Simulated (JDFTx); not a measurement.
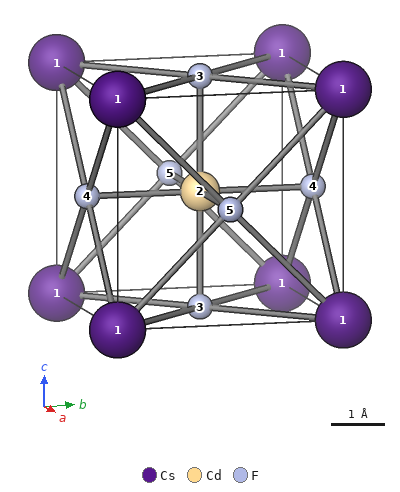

*The starting structure (ball-and-stick view of the cell of the calculation, seen slightly off an axis; atoms are numbered from 1 in the order of the input).*

**Geometry relaxation of CsCdF3 (part 1 of 2)**

System: CsCdF3 (Pm-3m, 5 atoms in the cell).
Method: Kohn-Sham DFT of a periodic cell, PBEsol, PseudoDojo-SR-PBEsol-0.4.1-standard, no spin polarisation (JDFTx 1.7.0 (patched build)).

The structure derives from a Materials Project entry.

What the program printed:
```
*************** JDFTx 1.7.0 (patched build) ***************

Input parsed successfully to the following command list (including defaults):
[... the input with its defaults ...]

---------- Setting up symmetries ----------

Found 48 point-group symmetries of the bravais lattice
Found 48 space-group symmetries with basis
Applied RMS atom displacement 0 bohrs to make symmetries exact.

---------- Initializing the Grid ----------
R =
[      8.47884            0            0  ]
[            0      8.47884            0  ]
[            0            0      8.47884  ]
unit cell volume = 609.551
G =
[   0.741043          0          0  ]
[          0   0.741043          0  ]
[          0          0   0.741043  ]
Minimum fftbox size, Smin = [  80  80  80  ]
Chosen fftbox size, S = [  80  80  80  ]

---------- Initializing tighter grid for wavefunction operations ----------
R =
[      8.47884            0            0  ]
[            0      8.47884            0  ]
[            0            0      8.47884  ]
unit cell volume = 609.551
G =
[   0.741043          0          0  ]
[          0   0.741043          0  ]
[          0          0   0.741043  ]
Minimum fftbox size, Smin = [  56  56  56  ]
Chosen fftbox size, S = [  56  56  56  ]

---------- Exchange Correlation functional ----------
Initalized PBEsol GGA exchange.
Initalized PBEsol GGA correlation.

---------- Setting up pseudopotentials ----------
Width of ionic core gaussian charges (only for fluid interactions / plotting) set to 0

Reading pseudopotential file 'pseudo/Cs.upf':
  'Cs' pseudopotential, 'PBESOL' functional
  Generated using ONCVPSP code by D. R. Hamann
  9 valence electrons, 3 orbitals, 8 projectors, 1001 radial grid points, with lMax = 3
    5S    l: 0   occupation:  2.0   eigenvalue: -0.984456
    5P    l: 1   occupation:  6.0   eigenvalue: -0.497784
    6S    l: 0   occupation:  1.0   eigenvalue: -0.076577
  WARNING: large normalization error in atomic orbital 2s (integral: 0.963582).
  Core radius for overlap checks: 2.04 bohrs.

Reading pseudopotential file 'pseudo/Cd.upf':
  'Cd' pseudopotential, 'PBESOL' functional
  Generated using ONCVPSP code by D. R. Hamann
  20 valence electrons, 4 orbitals, 6 projectors, 1001 radial grid points, with lMax = 2
    4S    l: 0   occupation:  2.0   eigenvalue: -3.888393
    4P    l: 1   occupation:  6.0   eigenvalue: -2.458287
    4D    l: 2   occupation: 10.0   eigenvalue: -0.431057
    5S    l: 0   occupation:  2.0   eigenvalue: -0.209481
  Core radius for overlap checks: 1.32 bohrs.

Reading pseudopotential file 'pseudo/F.upf':
  'F' pseudopotential, 'PBESOL' functional
  Generated using ONCVPSP code by D. R. Hamann
  7 valence electrons, 2 orbitals, 5 projectors, 832 radial grid points, with lMax = 2
    2S    l: 0   occupation:  2.0   eigenvalue: -1.092210
    2P    l: 1   occupation:  5.0   eigenvalue: -0.406148
  Core radius for overlap checks: 1.56 bohrs.

Initialized 3 species with 5 total atoms.

Folded 1 k-points by 3x3x3 to 27 k-points.

---------- Setting up k-points, bands, fillings ----------
Reduced to 4 k-points under symmetry.
Computing the number of bands and number of electrons
Calculating initial fillings.
nElectrons:  50.000000   nBands: 33   nStates: 4

----- Setting up reduced wavefunction bases (one per k-point) -----
average nbasis = 10597.963 , ideal nbasis = 10603.741

---------- Setting up ewald sum ----------
Optimum gaussian width for ewald sums = 2.586733 bohr.
Real space sum over 729 unit cells with max indices [  4  4  4  ]
Reciprocal space sum over 2197 terms with max indices [  6  6  6  ]

---------- Allocating electronic variables ----------
Initializing wave functions:  linear combination of atomic orbitals
Note: number of bands (33) exceeds available atomic orbitals (27)
Cs pseudo-atom occupations:   s ( 2 1 )  p ( 6 )
Cd pseudo-atom occupations:   s ( 2 2 )  p ( 6 )  d ( 10 )
F pseudo-atom occupations:   s ( 2 )  p ( 5 )
	FillingsUpdate:  mu: +0.354949488  nElectrons: 50.000000
LCAOMinimize: Iter:   0  F: -260.2359517332418477  |grad|_K:  1.037e-02  alpha:  1.000e+00
	FillingsUpdate:  mu: +0.281042961  nElectrons: 50.000000
LCAOMinimize: Iter:   1  F: -260.3854823607299522  |grad|_K:  2.577e-03  alpha:  4.402e-01  linmin: -3.138e-01  cgtest:  8.165e-01
LCAOMinimize: Encountered beta<0, resetting CG.
[... 7 lines of inner loops ...]
LCAOMinimize: Iter:   5  F: -260.3929383485638596  |grad|_K:  1.769e-07  alpha:  9.684e-01  linmin: -3.696e-03  cgtest:  4.022e-02
	FillingsUpdate:  mu: +0.264844962  nElectrons: 50.000000
LCAOMinimize: Iter:   6  F: -260.3929383486094480  |grad|_K:  3.509e-08  alpha:  8.354e-01  linmin:  2.072e-02  cgtest: -1.897e-01
LCAOMinimize: Converged (|Delta F|<1.000000e-06 for 2 iters).

--------- Lattice Minimization ---------

-------- Electronic minimization -----------
Will mix electronic density at each iteration.
	FillingsUpdate:  mu: +0.264844962  nElectrons: 50.000000
	FillingsUpdate:  mu: +0.254743009  nElectrons: 50.000000
SCF: Cycle:  0   F: -260.424200653869889   dF: -3.126e-02   |Residual|: 3.863e-01   |deigs|: 1.178e-01
	FillingsUpdate:  mu: +0.201663528  nElectrons: 50.000000
SCF: Cycle:  1   F: -260.551355237868393   dF: -1.272e-01   |Residual|: 5.945e-02   |deigs|: 4.627e-02
	FillingsUpdate:  mu: +0.209344871  nElectrons: 50.000000
SCF: Cycle:  2   F: -260.553699107642728   dF: -2.344e-03   |Residual|: 1.833e-02   |deigs|: 5.819e-03
	FillingsUpdate:  mu: +0.213054918  nElectrons: 50.000000
SCF: Cycle:  3   F: -260.553790576899019   dF: -9.147e-05   |Residual|: 8.828e-03   |deigs|: 2.029e-03
	FillingsUpdate:  mu: +0.212258140  nElectrons: 50.000000
SCF: Cycle:  4   F: -260.553864998030576   dF: -7.442e-05   |Residual|: 1.098e-03   |deigs|: 1.103e-03
	FillingsUpdate:  mu: +0.212543297  nElectrons: 50.000000
SCF: Cycle:  5   F: -260.553870315584618   dF: -5.318e-06   |Residual|: 8.055e-04   |deigs|: 3.242e-04
	FillingsUpdate:  mu: +0.212791558  nElectrons: 50.000000
SCF: Cycle:  6   F: -260.553873756415783   dF: -3.441e-06   |Residual|: 4.726e-04   |deigs|: 1.715e-04
	FillingsUpdate:  mu: +0.212773819  nElectrons: 50.000000
SCF: Cycle:  7   F: -260.553875803603205   dF: -2.047e-06   |Residual|: 1.715e-04   |deigs|: 6.065e-05
	FillingsUpdate:  mu: +0.212800928  nElectrons: 50.000000
SCF: Cycle:  8   F: -260.553877523073879   dF: -1.719e-06   |Residual|: 8.956e-05   |deigs|: 5.280e-05
	FillingsUpdate:  mu: +0.212793477  nElectrons: 50.000000
SCF: Cycle:  9   F: -260.553878398501126   dF: -8.754e-07   |Residual|: 4.205e-05   |deigs|: 1.881e-05
	FillingsUpdate:  mu: +0.212782151  nElectrons: 50.000000
SCF: Cycle: 10   F: -260.553879214192079   dF: -8.157e-07   |Residual|: 2.989e-05   |deigs|: 2.299e-05
	FillingsUpdate:  mu: +0.212778516  nElectrons: 50.000000
SCF: Cycle: 11   F: -260.553879615294761   dF: -4.011e-07   |Residual|: 2.720e-05   |deigs|: 1.000e-05
	FillingsUpdate:  mu: +0.212783492  nElectrons: 50.000000
SCF: Cycle: 12   F: -260.553880014879667   dF: -3.996e-07   |Residual|: 1.360e-05   |deigs|: 1.355e-05
	FillingsUpdate:  mu: +0.212780554  nElectrons: 50.000000
SCF: Cycle: 13   F: -260.553880191880694   dF: -1.770e-07   |Residual|: 1.409e-05   |deigs|: 7.545e-06
	FillingsUpdate:  mu: +0.212780106  nElectrons: 50.000000
SCF: Cycle: 14   F: -260.553880376617428   dF: -1.847e-07   |Residual|: 7.138e-06   |deigs|: 7.047e-06
	FillingsUpdate:  mu: +0.212779284  nElectrons: 50.000000
SCF: Cycle: 15   F: -260.553880465526618   dF: -8.891e-08   |Residual|: 5.617e-06   |deigs|: 3.846e-06
	FillingsUpdate:  mu: +0.212779092  nElectrons: 50.000000
SCF: Cycle: 16   F: -260.553880560327570   dF: -9.480e-08   |Residual|: 5.971e-06   |deigs|: 4.543e-06
	FillingsUpdate:  mu: +0.212778126  nElectrons: 50.000000
SCF: Cycle: 17   F: -260.553880609096154   dF: -4.877e-08   |Residual|: 2.892e-06   |deigs|: 2.810e-06
	FillingsUpdate:  mu: +0.212777518  nElectrons: 50.000000
SCF: Cycle: 18   F: -260.553880669890873   dF: -6.079e-08   |Residual|: 2.750e-06   |deigs|: 3.371e-06
	FillingsUpdate:  mu: +0.212776461  nElectrons: 50.000000
SCF: Cycle: 19   F: -260.553880698300077   dF: -2.841e-08   |Residual|: 1.851e-06   |deigs|: 2.242e-06
	FillingsUpdate:  mu: +0.212776386  nElectrons: 50.000000
SCF: Cycle: 20   F: -260.553880735778876   dF: -3.748e-08   |Residual|: 1.168e-06   |deigs|: 2.517e-06
	FillingsUpdate:  mu: +0.212776254  nElectrons: 50.000000
SCF: Cycle: 21   F: -260.553880753456781   dF: -1.768e-08   |Residual|: 1.298e-06   |deigs|: 1.547e-06
	FillingsUpdate:  mu: +0.212776400  nElectrons: 50.000000
SCF: Cycle: 22   F: -260.553880778111022   dF: -2.465e-08   |Residual|: 2.366e-06   |deigs|: 1.981e-06
	FillingsUpdate:  mu: +0.212776667  nElectrons: 50.000000
SCF: Cycle: 23   F: -260.553880790139715   dF: -1.203e-08   |Residual|: 3.593e-06   |deigs|: 1.265e-06
	FillingsUpdate:  mu: +0.212776407  nElectrons: 50.000000
SCF: Cycle: 24   F: -260.553880809538555   dF: -1.940e-08   |Residual|: 3.240e-06   |deigs|: 2.207e-06
	FillingsUpdate:  mu: +0.212776618  nElectrons: 50.000000
SCF: Cycle: 25   F: -260.553880817736854   dF: -8.198e-09   |Residual|: 3.904e-06   |deigs|: 1.035e-06
	FillingsUpdate:  mu: +0.212776527  nElectrons: 50.000000
SCF: Cycle: 26   F: -260.553880831111087   dF: -1.337e-08   |Residual|: 3.927e-06   |deigs|: 1.766e-06
	FillingsUpdate:  mu: +0.212776433  nElectrons: 50.000000
SCF: Cycle: 27   F: -260.553880836740291   dF: -5.629e-09   |Residual|: 3.757e-06   |deigs|: 8.020e-07
	FillingsUpdate:  mu: +0.212776379  nElectrons: 50.000000
SCF: Cycle: 28   F: -260.553880846227457   dF: -9.487e-09   |Residual|: 4.062e-06   |deigs|: 1.429e-06
	FillingsUpdate:  mu: +0.212776151  nElectrons: 50.000000
SCF: Cycle: 29   F: -260.553880850283349   dF: -4.056e-09   |Residual|: 3.368e-06   |deigs|: 6.916e-07
	FillingsUpdate:  mu: +0.212776308  nElectrons: 50.000000
SCF: Cycle: 30   F: -260.553880857189313   dF: -6.906e-09   |Residual|: 4.234e-06   |deigs|: 1.208e-06
	FillingsUpdate:  mu: +0.212776442  nElectrons: 50.000000
SCF: Cycle: 31   F: -260.553880860141760   dF: -2.952e-09   |Residual|: 4.993e-06   |deigs|: 5.676e-07
	FillingsUpdate:  mu: +0.212775641  nElectrons: 50.000000
SCF: Cycle: 32   F: -260.553880865166889   dF: -5.025e-09   |Residual|: 2.123e-06   |deigs|: 1.189e-06
	FillingsUpdate:  mu: +0.212775488  nElectrons: 50.000000
SCF: Cycle: 33   F: -260.553880867349051   dF: -2.182e-09   |Residual|: 1.668e-06   |deigs|: 5.329e-07
	FillingsUpdate:  mu: +0.212775280  nElectrons: 50.000000
SCF: Cycle: 34   F: -260.553880871024774   dF: -3.676e-09   |Residual|: 1.277e-06   |deigs|: 9.007e-07
	FillingsUpdate:  mu: +0.212775318  nElectrons: 50.000000
SCF: Cycle: 35   F: -260.553880872594846   dF: -1.570e-09   |Residual|: 1.361e-06   |deigs|: 4.110e-07
	FillingsUpdate:  mu: +0.212775352  nElectrons: 50.000000
SCF: Cycle: 36   F: -260.553880875274785   dF: -2.680e-09   |Residual|: 1.247e-06   |deigs|: 7.483e-07
	FillingsUpdate:  mu: +0.212775277  nElectrons: 50.000000
SCF: Cycle: 37   F: -260.553880876416486   dF: -1.142e-09   |Residual|: 9.180e-07   |deigs|: 3.545e-07
	FillingsUpdate:  mu: +0.212775122  nElectrons: 50.000000
SCF: Cycle: 38   F: -260.553880878313066   dF: -1.897e-09   |Residual|: 5.902e-07   |deigs|: 6.466e-07
	FillingsUpdate:  mu: +0.212775094  nElectrons: 50.000000
SCF: Cycle: 39   F: -260.553880879147528   dF: -8.345e-10   |Residual|: 3.693e-07   |deigs|: 3.034e-07
	FillingsUpdate:  mu: +0.212775063  nElectrons: 50.000000
SCF: Cycle: 40   F: -260.553880880559745   dF: -1.412e-09   |Residual|: 5.088e-07   |deigs|: 5.618e-07
	FillingsUpdate:  mu: +0.212775124  nElectrons: 50.000000
SCF: Cycle: 41   F: -260.553880881165583   dF: -6.058e-10   |Residual|: 6.757e-07   |deigs|: 2.718e-07
	FillingsUpdate:  mu: +0.212775180  nElectrons: 50.000000
SCF: Cycle: 42   F: -260.553880882194505   dF: -1.029e-09   |Residual|: 1.051e-06   |deigs|: 4.891e-07
	FillingsUpdate:  mu: +0.212775005  nElectrons: 50.000000
SCF: Cycle: 43   F: -260.553880882642432   dF: -4.479e-10   |Residual|: 4.157e-07   |deigs|: 2.660e-07
	FillingsUpdate:  mu: +0.212775030  nElectrons: 50.000000
SCF: Cycle: 44   F: -260.553880883404815   dF: -7.624e-10   |Residual|: 6.547e-07   |deigs|: 4.303e-07
SCF: Converged (|Delta E|<1.000000e-09 for 2 iters).

Setting wave functions to eigenvectors of Hamiltonian
# Lattice vectors:
R =
[      8.47884            0            0  ]
[            0      8.47884            0  ]
[            0            0      8.47884  ]
unit cell volume = 609.551

# Strain tensor in Cartesian coordinates:
[            0            0            0  ]
[            0            0            0  ]
[            0            0            0  ]

# Stress tensor in Cartesian coordinates [Eh/a0^3]:
[  3.84054e-05            0            0  ]
[            0  3.84054e-05            0  ]
[            0            0  3.84054e-05  ]

# Ionic positions in lattice coordinates:
ion Cs   0.000000000000000   0.000000000000000   0.000000000000000 1
ion Cd   0.500000000000000   0.500000000000000   0.500000000000000 1
ion F   0.500000000000000   0.500000000000000   0.000000000000000 1
ion F   0.500000000000000   0.000000000000000   0.500000000000000 1
ion F   0.000000000000000   0.500000000000000   0.500000000000000 1

# Forces in Cartesian coordinates:
force Cs   0.000000000000000   0.000000000000000   0.000000000000000 1
force Cd   0.000000000000000   0.000000000000000   0.000000000000000 1
force F   0.000000000000000   0.000000000000000  -0.000000000000000 1
force F  -0.000000000000000  -0.000000000000000   0.000000000000000 1
force F  -0.000000000000000  -0.000000000000000   0.000000000000000 1

# Energy components:
   Eewald =     -149.9353900206366745
       EH =       97.8338813624884551
     Eloc =     -287.7661969963921251
      Enl =       -0.5410001222729097
      Exc =      -47.2387030623155013
 Exc_core =       11.8953148292212205
       KE =      115.1982131265027647
-------------------------------------
     Etot =     -260.5538808834048154
       TS =        0.0000000000000034
-------------------------------------
        F =     -260.5538808834048154

LatticeMinimize: Iter:   0  F: -260.553880883404815  |grad|_K:  4.782e-03

#--- Lowdin population analysis ---
# oxidation-state Cs +0.824
# oxidation-state Cd +1.551
# oxidation-state F -0.715 -0.715 -0.715

-------- Electronic minimization -----------
Will mix electronic density at each iteration.
	FillingsUpdate:  mu: +0.212775030  nElectrons: 50.000000
	FillingsUpdate:  mu: +0.213201768  nElectrons: 50.000000
SCF: Cycle:  0   F: -260.553902621098075   dF: -1.546e-06   |Residual|: 7.595e-04   |deigs|: 7.723e-06
	FillingsUpdate:  mu: +0.213290784  nElectrons: 50.000000
SCF: Cycle:  1   F: -260.553903164153098   dF: -5.431e-07   |Residual|: 8.063e-05   |deigs|: 1.028e-04
	FillingsUpdate:  mu: +0.213283744  nElectrons: 50.000000
SCF: Cycle:  2   F: -260.553903181237047   dF: -1.708e-08   |Residual|: 5.323e-05   |deigs|: 1.618e-05
	FillingsUpdate:  mu: +0.213278742  nElectrons: 50.000000
SCF: Cycle:  3   F: -260.553903183979401   dF: -2.742e-09   |Residual|: 3.030e-05   |deigs|: 3.937e-06
	FillingsUpdate:  mu: +0.213271921  nElectrons: 50.000000
SCF: Cycle:  4   F: -260.553903184692842   dF: -7.134e-10   |Residual|: 1.561e-05   |deigs|: 4.929e-06
	FillingsUpdate:  mu: +0.213273064  nElectrons: 50.000000
SCF: Cycle:  5   F: -260.553903185270997   dF: -5.782e-10   |Residual|: 4.094e-06   |deigs|: 2.716e-06
SCF: Converged (|Delta E|<1.000000e-09 for 2 iters).

Setting wave functions to eigenvectors of Hamiltonian
LatticeMinimize: 	Wolfe criterion not satisfied: alpha: 1  (E-E0)/|gdotd0|: -0.97519  gdotd/gdotd0: 0.947584 (taking cubic step)

-------- Electronic minimization -----------
Will mix electronic density at each iteration.
	FillingsUpdate:  mu: +0.213273064  nElectrons: 50.000000
	FillingsUpdate:  mu: +0.214129002  nElectrons: 50.000000
SCF: Cycle:  0   F: -260.553941896870526   dF: -6.071e-06   |Residual|: 1.617e-03   |deigs|: 3.075e-05
	FillingsUpdate:  mu: +0.214318479  nElectrons: 50.000000
SCF: Cycle:  1   F: -260.553944206014762   dF: -2.309e-06   |Residual|: 1.842e-04   |deigs|: 2.158e-04
	FillingsUpdate:  mu: +0.214286879  nElectrons: 50.000000
SCF: Cycle:  2   F: -260.553944269585372   dF: -6.357e-08   |Residual|: 7.861e-05   |deigs|: 2.802e-05
	FillingsUpdate:  mu: +0.214279134  nElectrons: 50.000000
SCF: Cycle:  3   F: -260.553944276896118   dF: -7.311e-09   |Residual|: 4.895e-05   |deigs|: 5.328e-06
	FillingsUpdate:  mu: +0.214270492  nElectrons: 50.000000
SCF: Cycle:  4   F: -260.553944278982840   dF: -2.087e-09   |Residual|: 1.224e-05   |deigs|: 5.843e-06
	FillingsUpdate:  mu: +0.214270103  nElectrons: 50.000000
SCF: Cycle:  5   F: -260.553944279765176   dF: -7.823e-10   |Residual|: 5.428e-06   |deigs|: 2.827e-06
	FillingsUpdate:  mu: +0.214269357  nElectrons: 50.000000
SCF: Cycle:  6   F: -260.553944280045243   dF: -2.801e-10   |Residual|: 3.422e-06   |deigs|: 5.474e-07
SCF: Converged (|Delta E|<1.000000e-09 for 2 iters).

Setting wave functions to eigenvectors of Hamiltonian
# Lattice vectors:
R =
[      8.47056            0            0  ]
[            0      8.47056            0  ]
[            0            0      8.47056  ]
unit cell volume = 607.766

# Strain tensor in Cartesian coordinates:
[ -0.000976688            0            0  ]
[            0 -0.000976688            0  ]
[            0            0 -0.000976688  ]

# Stress tensor in Cartesian coordinates [Eh/a0^3]:
[  3.25973e-05            0            0  ]
[            0  3.25973e-05            0  ]
[            0            0  3.25973e-05  ]

# Ionic positions in lattice coordinates:
ion Cs  -0.000000000000000  -0.000000000000000  -0.000000000000000 1
ion Cd   0.500000000000000   0.500000000000000   0.500000000000000 1
ion F   0.500000000000000   0.500000000000000   0.000000000000000 1
ion F   0.500000000000000  -0.000000000000000   0.500000000000000 1
ion F  -0.000000000000000   0.500000000000000   0.500000000000000 1
```

Launch command: `jdftx -c 1 -i CsCdF3.in -o CsCdF3.out`.
